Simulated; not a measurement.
Here is a crystal structure:

```yaml
crystal:
  lattice:
    - [5.64121, 0.00000, 0.00000]
    - [0.00000, 5.64121, 0.00000]
    - [0.00000, 0.00000, 5.64121]
  atoms:
    - { symbol: Se, position: [0.50000, 0.00000, 0.00000] }
    - { symbol: Lu, position: [0.00000, 0.00000, 0.00000] }
    - { symbol: Se, position: [0.50000, 0.50000, 0.50000] }
    - { symbol: Lu, position: [0.00000, 0.50000, 0.50000] }
    - { symbol: Se, position: [0.00000, 0.00000, 0.50000] }
    - { symbol: Lu, position: [0.50000, 0.00000, 0.50000] }
    - { symbol: Se, position: [0.00000, 0.50000, 0.00000] }
    - { symbol: Lu, position: [0.50000, 0.50000, 0.00000] }
```

### What crystal do these data define?

This is LuSe. Its lattice is face-centred cubic, its space group Fm-3m (No. 225). The prototype is rock salt (NaCl type). Counting shared atoms by their share gives 4 Lu, 4 Se, or 8 atoms. Each Se is bonded to six Lu in an octahedral arrangement at 2.82 Å. Lu is linked to six Se in an octahedral arrangement at 2.82 Å. The bonds build a three-dimensional framework.

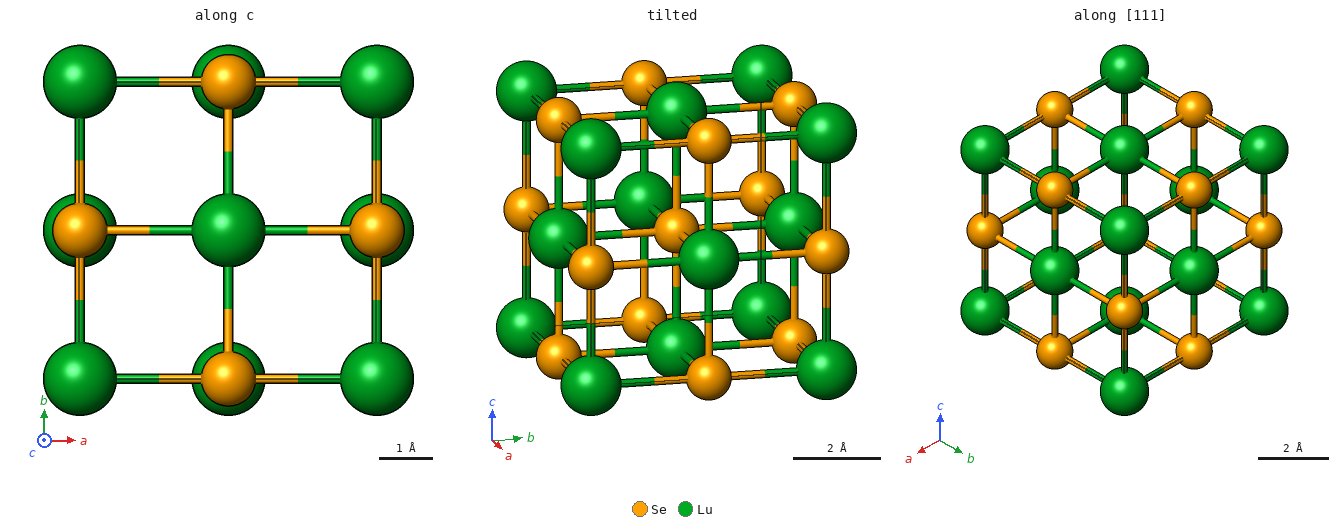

We look at a ball-and-stick model of the crystal along the c axis, slightly off an axis and along [111]. The conventional unit cell is drawn as a box.

The initial geometry was a structure as deposited in the Crystallography Open Database, scaled to 104.5 % of the listed volume. A relaxation with the program, DFT, PAW plane waves, PBE gave the geometry drawn.

Timing: the run behind this (2 atoms in its input) took 27 s of wall time on 2 threads of Arm Neoverse N1. Command: `dft run input.yaml --threads 2 --pin off --max-ram 3584MiB --backend cpu --events-out ev --progress --plain --runs-dir out`. The host was shared with other jobs. The program was a development build.
